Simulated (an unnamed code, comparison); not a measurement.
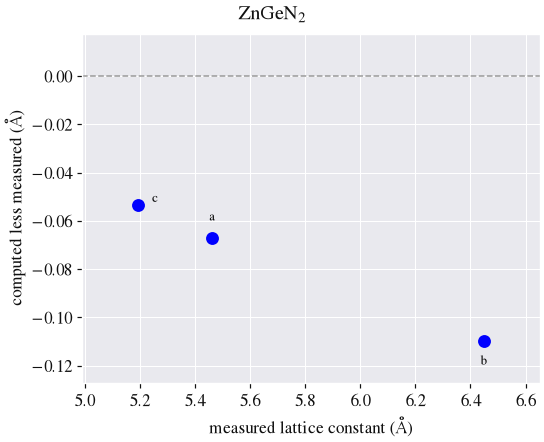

The plot gives the computed comparison of calculated and measured values of the lattice constant for ZnGeN₂, space group Pna2_1 (No. 33). The deviations are plotted against the measured values.

Calculation (unnamed code): density functional and related methods for the ideal system with static nuclei, beside a published experiment.

```csv
setting,value
method,LDA
wave cutoff,420 eV
k mesh,6x4x6
```

The measurement: powder X-ray diffraction; powder.

**How well does the calculation follow the measurement?**

The mean deviation, computed less measured, is −0.077 Å and the mean absolute deviation 0.077 Å; every computed value is too low.

**Which value is missed most?**

The largest miss is that of b: 6.340 computed against 6.450 Å measured.

Note: about the measurement of b: polycrystalline; row label truncated, ordered sample inferred from the a/b ratio; residual cation disorder or strain possible; same cell edge of the ordered phase; the paper's a is b in the standard setting, matched by size; about the measurement of a: polycrystalline; row label truncated, ordered sample inferred from the a/b ratio; residual cation disorder or strain possible; same cell edge of the ordered phase; the paper's b is a in the standard setting, matched by size; about the measurement of c: polycrystalline; row label truncated, ordered sample inferred from the a/b ratio; residual cation disorder or strain possible; same polar axis in both settings, static cell against the measured one.

Notes kept with the whole set of runs made for this paper; some concern runs or levels that aren't shown here:
- values of PBE for dielectric response are left out as unreliable at these settings
- values of PBEsol for dielectric response are left out as unreliable at these settings
- Warning in the output of PBE gamma on 6×4×6, PBEsol gamma on 6×4×6: WARN: field response: ε∞ stands inside a basis, on 12×10×12 points; the force constants stand on the 6×4×6 k-mesh, whose period is 10.49 times the interband length at k = (0.0000, 0.0000, 0.0000), direct gap 1.657 eV, under 14: take them and everything formed from them as unconverged, and compare with a denser kpoints.mp_grid
- The runs used are flagged as follows: the k mesh is coarse for the response to a field (PBE gamma on 6×4×6, PBEsol gamma on 6×4×6).
- Finished on this crystal but giving none of the quantities compared: PBE+SOC.

Timing: 9 of the runs behind this (unnamed code; inputs of 16 atoms) needed 11 s to 4 min of wall time each (median 1.7 min), on 4 to 8 threads of various AMD EPYC and Intel Xeon processors. Of these: PBE single point, 11 s on 4 threads; PBEsol single point, 14 s on 8 threads; PBE+D3(BJ) cell relaxation, 97 s on 8 threads; LDA cell relaxation, 2.1 min on 8 threads; PBEsol cell relaxation (2 runs), 57 s to 4 min each on 8 threads; PBE cell relaxation (2 runs), 1.7 to 3.7 min each on 4 to 8 threads. Launch command of the longest: `dft run input.yaml --threads 8 --pin off --max-ram 22528MiB --backend cpu --events-out ev --progress --plain --runs-dir out`. Each time covers all that its run computed. The hosts were shared, so the times are rough. The unnamed code was a development build.
